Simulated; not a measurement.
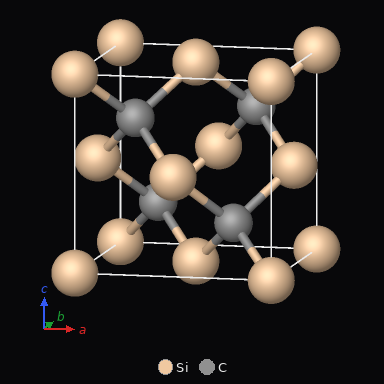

Shown here is a ball-and-stick view of the crystal, taken slightly off an axis. The wireframe shows the unit cell.

Characterise what is shown.

The formula is SiC. Strictly the space group is Cmm2 (No. 35, within 0.01 Å). It is a distorted form of a face-centred cubic structure, space group F-43m (No. 216) within 0.25 Å: zinc blende (sphalerite type). Counting shared atoms by their share gives 4 Si, 4 C, or 8 atoms. The neighbours of Si are four C in a tetrahedral arrangement. C bonds to four Si in a tetrahedral arrangement. The bonds build a three-dimensional framework.

Starting structure: a structure as deposited in the Crystallography Open Database. The cell was then strained or its atoms displaced on purpose. It went into a calculation with the program.

At this level of theory the run's own cell isn't at rest (force components up to 1.0 eV/Å), so its distances can differ from those at equilibrium, the more so the softer the solid.

Time and hardware: the r2SCAN single point behind this (8 atoms in its input) needed 24 s on one thread of Intel Xeon Platinum 8259CL (Skylake/Cascade Lake), with a peak memory of 0.49 GiB. The host was shared, and the program was a development build.
